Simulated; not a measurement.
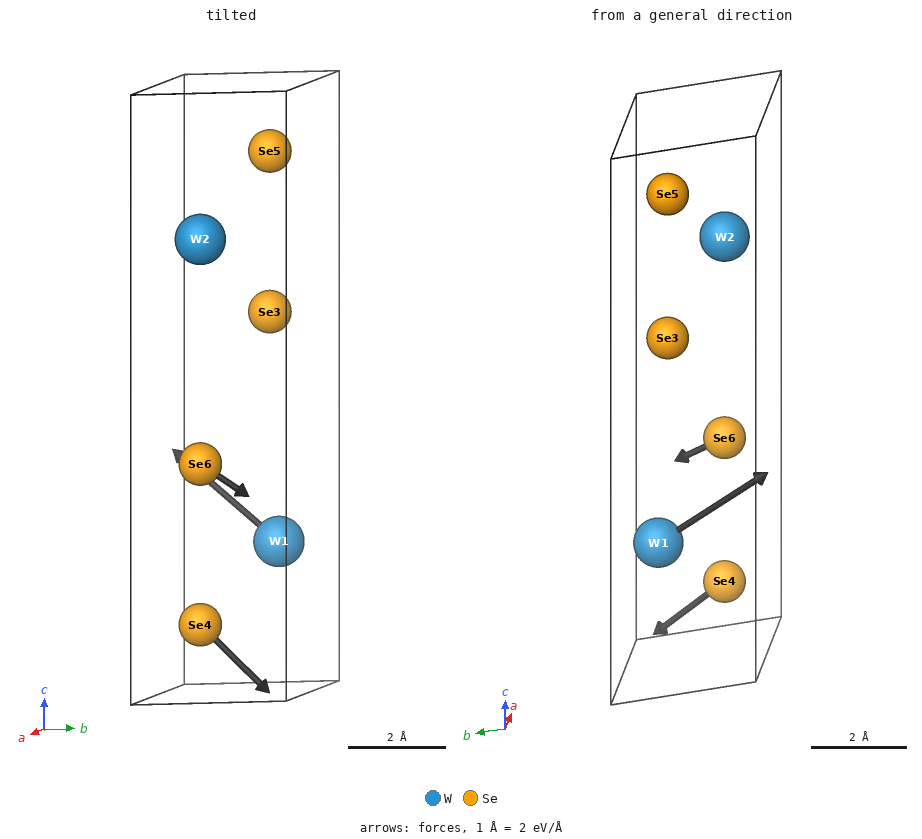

The crystal in a spheres-only representation, seen slightly off an axis and from a general direction. Lines trace the edges of the simulation cell. The arrows are the computed forces on the atoms.

System: WSe$_{2}$. The numbers come from DFT PBE+D3(BJ), scalar-relativistic, plane waves, PAW, using a basis cut at 420 eV, a 12×12×2 sampling of the Brillouin zone, Gaussian smearing of 0.05 eV, no spin polarisation.

Do the forces show a relaxed structure?

No. The atoms still feel forces of up to about 5 eV/Å, far above a usual threshold of 0.01 to 0.03 eV/Å.

Which atom feels the largest force?

W1, about 5 eV/Å.

Starting structure: a structure as deposited in the Crystallography Open Database. The cell was then strained or its atoms displaced on purpose. It went into a calculation with the program.

The PBE+D3(BJ) single point behind this (6 atoms in its input) took 25 s of wall time on 2 threads of Intel Xeon at 2.7 GHz, with a peak memory of 0.69 GiB. The host was shared with other jobs. The program was a development build.
